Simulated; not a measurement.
The structure in question:

```yaml
crystal:
  lattice:
    - [6.13700, 0.00000, 0.00000]
    - [0.00000, 7.39400, 0.00000]
    - [0.00000, 0.00000, 5.94000]
  atoms:
    - { symbol: Zn, position: [0.37743, 0.32463, 0.67579] }
    - { symbol: Zn, position: [0.62257, 0.67537, 0.17579] }
    - { symbol: Zn, position: [0.12257, 0.82463, 0.17579] }
    - { symbol: Zn, position: [0.87743, 0.17537, 0.67579] }
    - { symbol: Zn, position: [0.02889, 0.44746, 0.32418] }
    - { symbol: Zn, position: [0.97111, 0.55254, 0.82418] }
    - { symbol: Zn, position: [0.47111, 0.94746, 0.82418] }
    - { symbol: Zn, position: [0.52889, 0.05254, 0.32418] }
    - { symbol: Cl, position: [0.58140, 0.62220, 0.62440] }
    - { symbol: Cl, position: [0.41860, 0.37780, 0.12440] }
    - { symbol: Cl, position: [0.91860, 0.12220, 0.12440] }
    - { symbol: Cl, position: [0.08140, 0.87780, 0.62440] }
    - { symbol: N, position: [0.07620, 0.37340, 0.62450] }
    - { symbol: N, position: [0.92380, 0.62660, 0.12450] }
    - { symbol: N, position: [0.42380, 0.87340, 0.12450] }
    - { symbol: N, position: [0.57620, 0.12660, 0.62450] }
```

### Characterise the structure given above.

The formula is Zn2NCl. The atoms follow space group Pna2_1 (No. 33); the Bravais lattice is primitive orthorhombic. Content of the cell: 8 Zn, 4 N, 4 Cl (Z = 4). Each Zn atom is coordinated by two Cl and two N (2.55 to 2.77 Å to Cl, 1.89 to 1.93 Å to N). Each Cl has four Zn in a distorted tetrahedral arrangement at 2.55 to 2.77 Å. Each N atom is coordinated by four Zn in a distorted tetrahedral arrangement at 1.89 to 1.93 Å. The bonds build a three-dimensional framework.

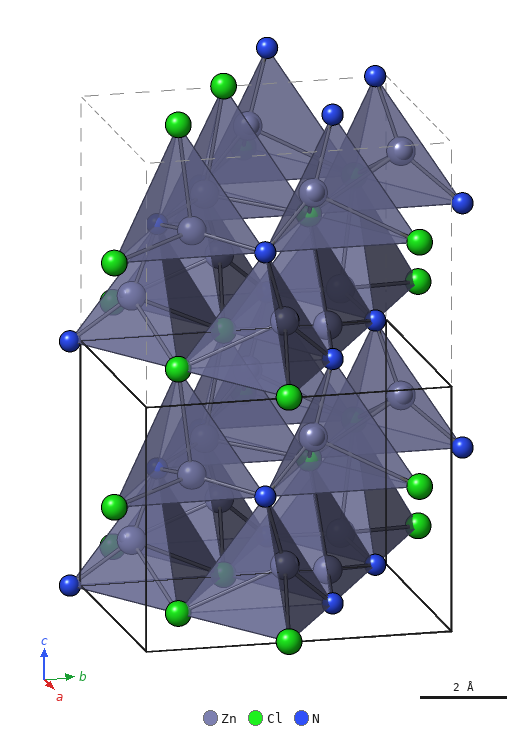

Crystal structure, polyhedral style, seen slightly off an axis. The solid box is one conventional unit cell, and 1×1×2 cells are shown. A few atoms beyond the faces are included.

Starting structure: a structure as deposited in the Crystallography Open Database. Earlier steps of the study, as a rule a relaxation of our own, may have changed the cell and positions, so they can lie some per cent off the listed ones. The program was used for an electronic-structure calculation on it.

The run behind this (16 atoms in its input) took 16 s on 2 threads of Intel Xeon Platinum 8175M (Skylake/Cascade Lake), with a peak memory of 0.72 GiB. Launch command: `dft run input.yaml --threads 2 --pin off --max-ram 5120MiB --backend cpu --events-out ev --progress --plain --runs-dir out`. The host was shared, so the time is rough. The program was a development build.
